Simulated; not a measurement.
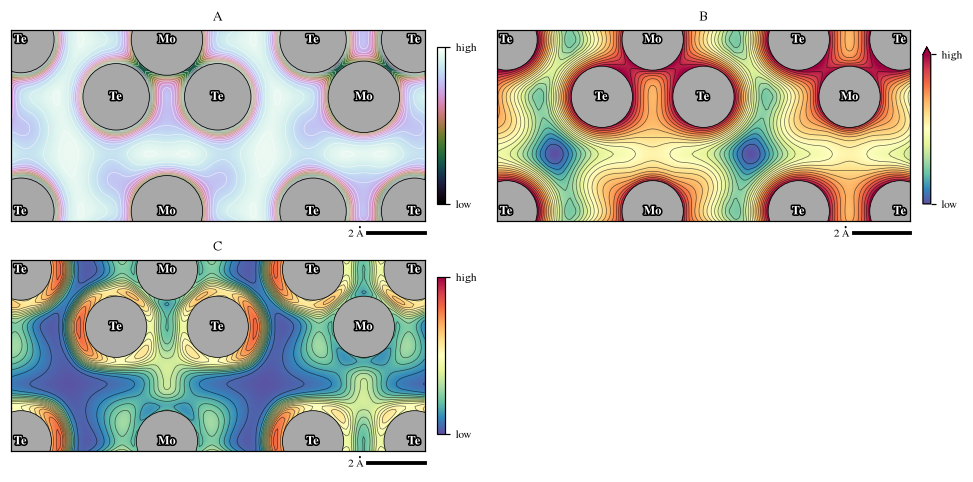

Te2Mo: 3 fields on the (110) plane of the conventional cell, with unlabelled colour scales. Grey discs cover the atomic cores.

Space group P6₃/mmc; not relaxed (largest force 0.3 eV/Å).

Theory: Kohn-Sham DFT of a periodic cell, HSE06, built-in PAW.

Match the panels to the quantities (electron localisation function, electrostatic potential energy of an electron and valence pseudo-density).

Panel A: electrostatic potential energy of an electron (low next to the atoms, rising into the space between them). Panel B: valence pseudo-density. Panel C: electron localisation function. From the grid: Te–Mo (2.72 Å): the density is about 0.46 e/Å³ at the midpoint; the ELF is about 0.60 at the midpoint.

Run time: a run of the HSE06 band structure behind this (6 atoms in its input) took 2.7 min of wall time on one NVIDIA H100 GPU, with 2 threads of AMD EPYC 7R13 (Zen 3). The host was shared, so the time is rough. The program was a development build.
